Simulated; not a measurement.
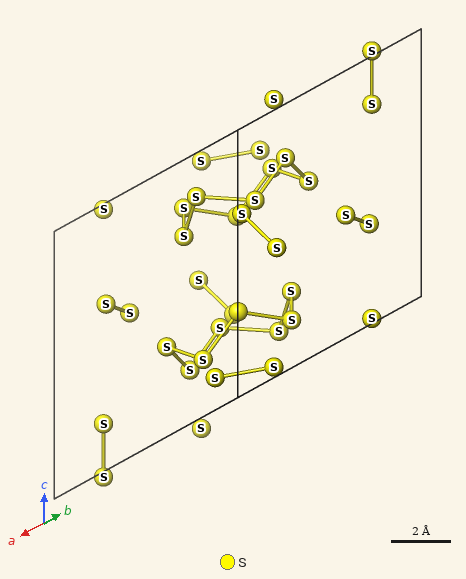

Ball-and-stick drawing of the structure, looking along [110]. Thin lines show the conventional unit cell, with boundary atoms drawn in all their periodic places.

Size of the cell: a = 8.429 Å, b = 13.381 Å, c = 9.519 Å, α = 90.00°, β = 123.12°, γ = 90.00°.

Pairs joined by sticks: S–S up to 2.44 Å (cut-off distances).

The composition is S.

**How many neighbours does S have, and of what kind?**

Each S has two S in a bent arrangement at about 2.0 Å.

**What is the topology of the bonding, in broad terms?**

The bonds build separate S8 groups.

The initial geometry was a structure listed in the Materials Project. Earlier steps of the study may have refined or changed the cell and positions. A calculation with the program used it as input.

Cost: the PBE single point behind this (32 atoms in its input) took 21 s of wall time on 2 threads (processor not recorded). The program was a development build.
